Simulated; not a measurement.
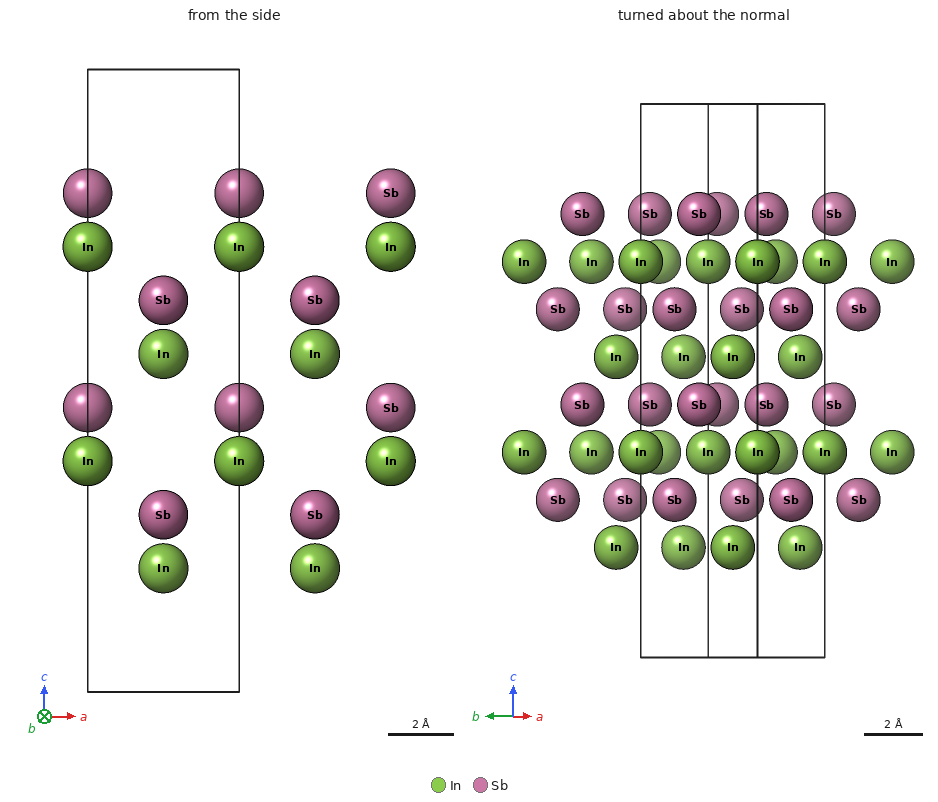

A spheres-only picture of a periodic slab, seen from the side and turned about the normal. The surface normal points up in side views; the box is the simulation cell. 2×2 cells are drawn in the plane, with atoms at the edges repeated.

The cell holds 4 In, 4 Sb.

Name the terminations.

The top face ends in Sb, the bottom face in In. The faces differ, so the slab can carry a dipole.

What is the thickness of the slab?

About 12 Å from the lowest to the highest atom, with about 8 Å of vacuum to the next image.

What is the order of the atomic planes, starting from the top?

Eight planes: Sb / In / Sb / In / Sb / In / Sb / In.

The structure was taken from a structure as deposited in the Crystallography Open Database. The crystal was then opened or pressed together across a cut. It went into a calculation with the program.

Timing: the PBE single point behind this (8 atoms in its input) took 3.5 min (wall time) on 2 threads of Arm Neoverse V2, with a peak memory of 2.6 GiB. The host was shared, and the program was a development build.
